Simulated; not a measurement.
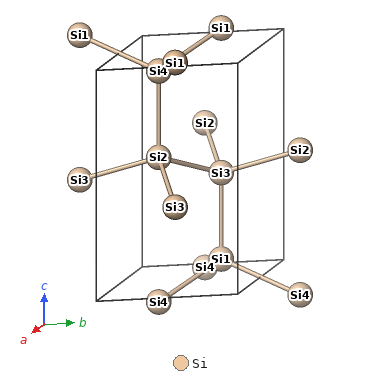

The system is Si (P6_3/mmc, No. 194; 4 atoms in the cell); the picture shows the reference structure. 
- The energy is mapped over two homogeneous strains (x along [1 0 0], y along [1 2 0], z along [0 0 1] of the conventional cell).
- Coordinates scanned: (1) engineering shear strain xy; (2) strain +e along x and -e along y.
- Nothing is relaxed (fractional coordinates fixed).
- The grid has 7 × 7 points; 28 points were computed and 21 follow by symmetry.
- Points are written as (first, second).
- Energies: meV/atom, counted from the lowest grid point.
- The band gap closes in part of the range.
- These are results of DFT LDA, scalar-relativistic, plane waves, PAW, not measurements. Settings: cutoff 420 eV, k-mesh 12×12×6 in the order of the run's cell vectors, gaussian smearing 0.03 eV, no spin polarisation.

Its coordinates:

```
CELL_PARAMETERS angstrom
3.80169 0.00000 0.00000
-1.90084 3.29236 0.00000
0.00000 0.00000 6.28869
ATOMIC_POSITIONS crystal
Si 0.33333 0.66667 0.06304
Si 0.66667 0.33333 0.56304
Si 0.33333 0.66667 0.43696
Si 0.66667 0.33333 0.93696
```

The input of one point:

```yaml
crystal:
  lattice:
    - [3.8016851185, 0.0, 0.0]
    - [-1.9008425593, 3.2923558898, 0.0]
    - [0.0, 0.0, 6.2886938331]
  atoms:
    - { symbol: Si, position: [0.3333333333, 0.6666666667, 0.063036046] }
    - { symbol: Si, position: [0.6666666667, 0.3333333333, 0.563036046] }
    - { symbol: Si, position: [0.3333333333, 0.6666666667, 0.436963954] }
    - { symbol: Si, position: [0.6666666667, 0.3333333333, 0.936963954] }
basis:
  ecutwfc: 420
kpoints:
  mp_grid: { grid: [12, 12, 6] }
hamiltonian:
  xc: lda
  pseudopotentials: { kind: paw, paw: { folder: soft_1 } }
scf:
  occupations: { method: gaussian, width: 0.03 }
output:
  forces: true
  stress: true
  eigenvalues: true
```

Range: engineering shear strain xy from −8.0 to 8.0 %; strain +e along x and -e along y from −7.00 to 7.00 %.

### What will the energy surface look like?

The lowest grid point is at (0.0 %, 0.00 %). It is the only kind of minimum in the scanned range. The highest grid point, (−8.0 %, 7.00 %), lies 141 meV/atom above the lowest. Round the minimum the two coordinates are nearly uncoupled.

```tsv
second ↓, first →	−8.0	−5.3	−2.7	0.0	2.7	5.3	8.0
7.00	141	124	113	110	113	124	141
4.67	81	63	52	48	52	63	81
2.33	46	27	16	12	16	27	46
0.00	35	16	4	0	4	16	35
−2.33	48	28	16	12	16	28	48
−4.67	83	63	51	47	51	63	83
−7.00	141	121	108	105	108	121	141
```

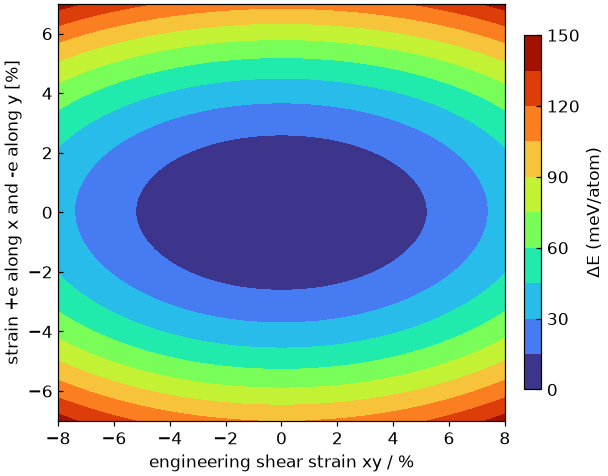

In the figure: filled contours. Between grid points the surface is interpolated.

Each point was launched as `dft run input.yaml --threads 2 --pin off --max-ram 4096MiB --backend cpu --events-out ev --progress --plain --runs-dir out`. The whole map (28 points run) took 6.3 min on 2 threads of Arm Neoverse N1, with other jobs on the host.
